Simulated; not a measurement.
Take the following structure.

```xyz
4
Lattice="3.3062 0.0000 0.0000 0.0000 5.8704 0.0000 0.0000 0.0000 4.1959" Properties=species:S:1:pos:R:3 pbc="T T T"
Sn    0.0000    1.3021    2.1364
Sn    1.6531    4.5683    0.0384
O     0.0000    5.2965    3.1085
O     1.6531    0.5739    1.0106
```

**Summarise the structure in words.**

Formula: SnO. It takes space group Pmn2_1 (No. 31) on a primitive orthorhombic lattice. In the cell are 2 Sn, 2 O, which makes 2 formula units. Sn bonds to three O in a trigonal pyramidal arrangement at 2.11 to 2.13 Å. Each O is bonded to three Sn at 2.11 to 2.13 Å. The contacts within bonding distance build SnO layers parallel to (010).

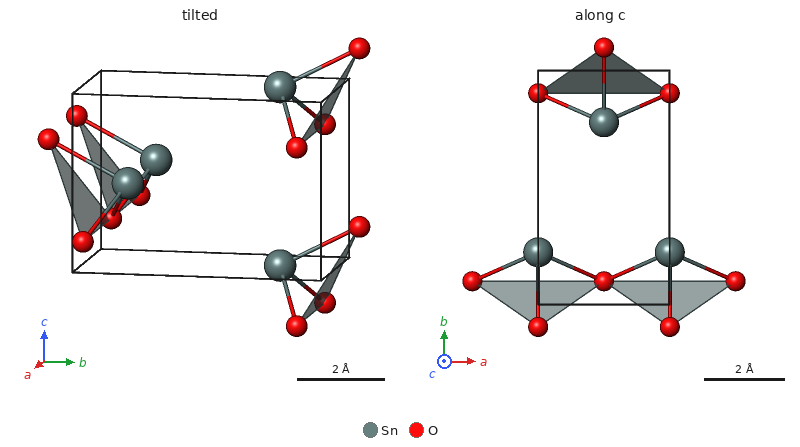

Polyhedral drawing of the structure, looking slightly off an axis and along the c axis. Lines trace the edges of the conventional unit cell. Some neighbours outside the box are added. Colours: tin teal, oxygen red.

It goes back to a structure based on an entry of the Materials Project. The geometry comes from a coarse first relaxation with DFT r2SCAN, scalar-relativistic, plane waves, PAW.

The r2SCAN cell relaxation behind this (4 atoms in its input) took 27 s of wall time on 2 threads of Intel Xeon 6975P-C (Granite Rapids), with a peak memory of 0.55 GiB. The host was shared, so the time is rough. The program was a development build.
